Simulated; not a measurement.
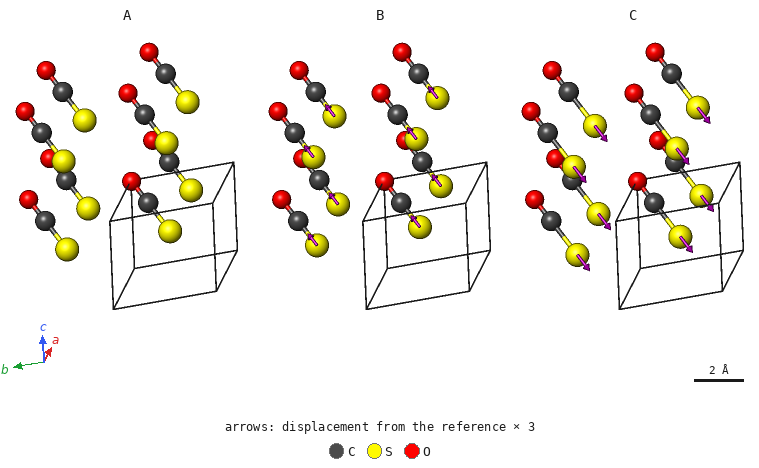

Crystalline CSO (R3m): the whole S sublattice is shifted rigidly, towards the nearest copy of atom 1 (C) at 1.558 Å, all else fixed. Style: ball-and-stick. Shown: the cell of the calculation, repeated 2 × 2 × 2 with one cell outlined, from a free direction. Purple arrows: displacements from the reference.

The calculation used DFT r2SCAN, scalar-relativistic, plane waves, PAW. Settings: plane-wave cutoff 500 eV; k-point mesh 6 × 6 × 6; occupations gaussian; smearing width 0.05 eV; no spin polarisation. Energies (free energies at the smearing named) are counted from the cell as listed in its source, which wasn't relaxed.

> Rank the frames from lowest to highest energy.

Lowest first: A (the displacement 0.00 Å, 0.00 eV/cell), C (the displacement −0.30 Å, 1.27 eV/cell), B (the displacement 0.225 Å, 1.88 eV/cell). Over the whole scan: of the computed points the lowest is at the displacement 0.00 Å, 0.00 eV/cell. The curvature at zero is about 51 eV/Å² per cell. The well is lopsided: at ±0.300 Å the energy is 3.1 times higher on the positive side. The distortion keeps the space group R3m.

Run times: 8 of the runs behind this (r2SCAN single point; inputs of 3 atoms) took 3.8 to 4.7 s of wall time each (median 4 s), on one thread (processor not recorded). The program was a development build.
